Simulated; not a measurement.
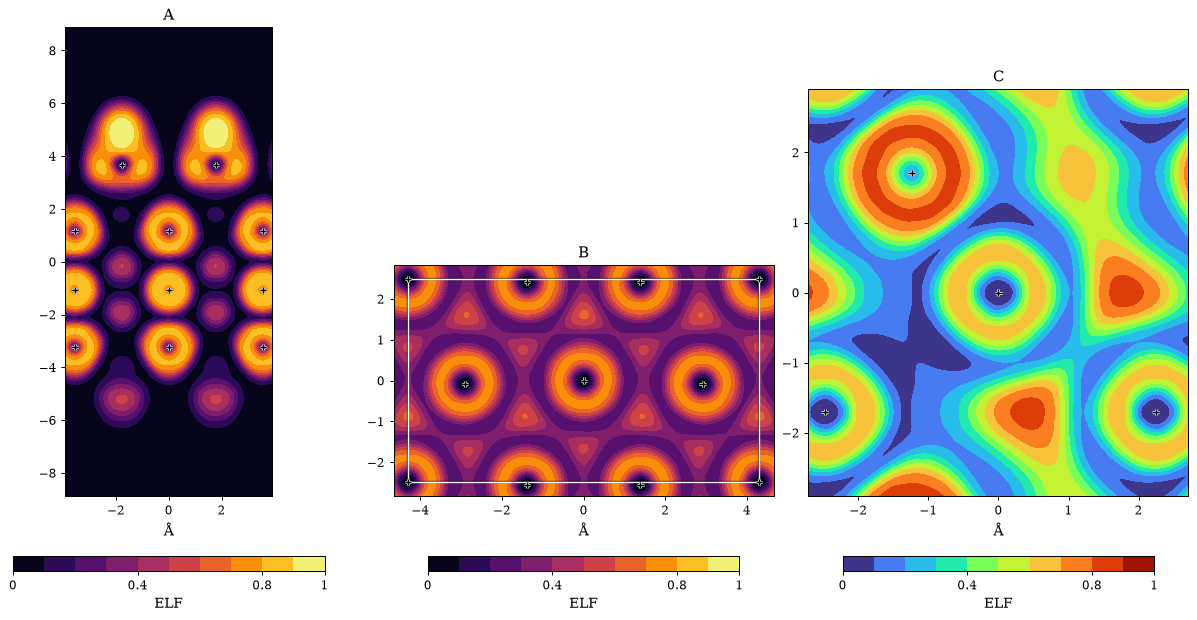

The electron localisation function of 3 systems, each on a plane through atoms (crosses mark nuclei in the plane).

All numbers below come from DFT PBEsol, scalar-relativistic, plane waves, PAW.

System 1: Hf3HCO6 (slab), the (010) plane of the calculation cell, a cut from vacuum to vacuum. Relaxed with some atoms or directions held in place (force components of up to 1.0 eV/Å remain); spin-polarised.

System 2: Ti2O, the (110) plane of the conventional cell. Space group P-3m1; computed without spin polarisation.

```
Ti O
1.0
     2.95295    0.00000    0.00000
    -1.47648    2.55733    0.00000
     0.00000    0.00000    4.72373
Ti O
2 1
Direct
  0.66667 0.33333 0.26267
  0.33333 0.66667 0.73733
  0.00000 0.00000 0.00000
```

System 3: Ta, the (001) plane of the standardised cell. Space group P1; a structure from a database of computed crystals, not necessarily the ambient phase; changed on purpose from its base cell (atom 1 (Ta) moved +0.025 A along Cartesian [1 -1 0]).

```yaml
crystal:
  lattice:
    - [7.45568, 4.30454, 0.00000]
    - [-2.48523, 4.30454, 0.00000]
    - [0.00000, 0.00000, 8.36837]
  atoms:
    - { symbol: Ta, position: [0.00000, 0.31756, 0.00000] }
    - { symbol: Ta, position: [0.50000, 0.81756, 0.00000] }
    - { symbol: Ta, position: [0.16083, 0.83766, 0.00000] }
    - { symbol: Ta, position: [0.66083, 0.33766, 0.00000] }
    - { symbol: Ta, position: [0.33766, 0.33766, 0.00000] }
    - { symbol: Ta, position: [0.83766, 0.83766, 0.00000] }
    - { symbol: Ta, position: [0.49925, 0.17608, 0.50000] }
    - { symbol: Ta, position: [0.99925, 0.67608, 0.50000] }
    - { symbol: Ta, position: [0.33766, 0.66083, 0.50000] }
    - { symbol: Ta, position: [0.83766, 0.16083, 0.50000] }
    - { symbol: Ta, position: [0.16083, 0.16083, 0.50000] }
    - { symbol: Ta, position: [0.66083, 0.66083, 0.50000] }
    - { symbol: Ta, position: [0.33258, 0.99925, 0.75000] }
    - { symbol: Ta, position: [0.83258, 0.49925, 0.75000] }
    - { symbol: Ta, position: [0.16592, 0.49925, 0.25000] }
    - { symbol: Ta, position: [0.66592, 0.99925, 0.25000] }
```

Match each panel to its system.

Panel A is system 1, Hf3HCO6: the plane holds O, Hf and C. Hf–O (2.17 Å): the ELF peaks at about 0.85 in the valence shell of O, 0.6 Å from its nucleus, and drops to about 0.15 between the two atoms (no localised pair shows between them). Panel B is system 3, Ta: the plane holds Ta. Ta–Ta (2.78 Å): the ELF is about 0.30 at the midpoint. Panel C is system 2, Ti2O: the plane holds Ti and O. Ti–O (2.11 Å): the ELF peaks at about 0.80 in the valence shell of O, 0.6 Å from its nucleus, and is about 0.10 at the midpoint; no localised pair shows between them.

Wall time of the runs: PBEsol cell relaxation (3 atoms), 80 s on one thread of Arm Neoverse V2; PBEsol single point (8 atoms), 87 s on 2 threads of AMD EPYC 9R45 (Zen 5); PBEsol relaxation (11 atoms), 4.7 min on 2 threads of AMD EPYC 9R45 (Zen 5). Launch command of the longest: `dft run input.yaml --threads 2 --pin off --max-ram 5120MiB --backend cpu --events-out ev --progress --plain --runs-dir out`. Each time covers all that its run computed. The hosts were shared with other jobs. The program was a development build.
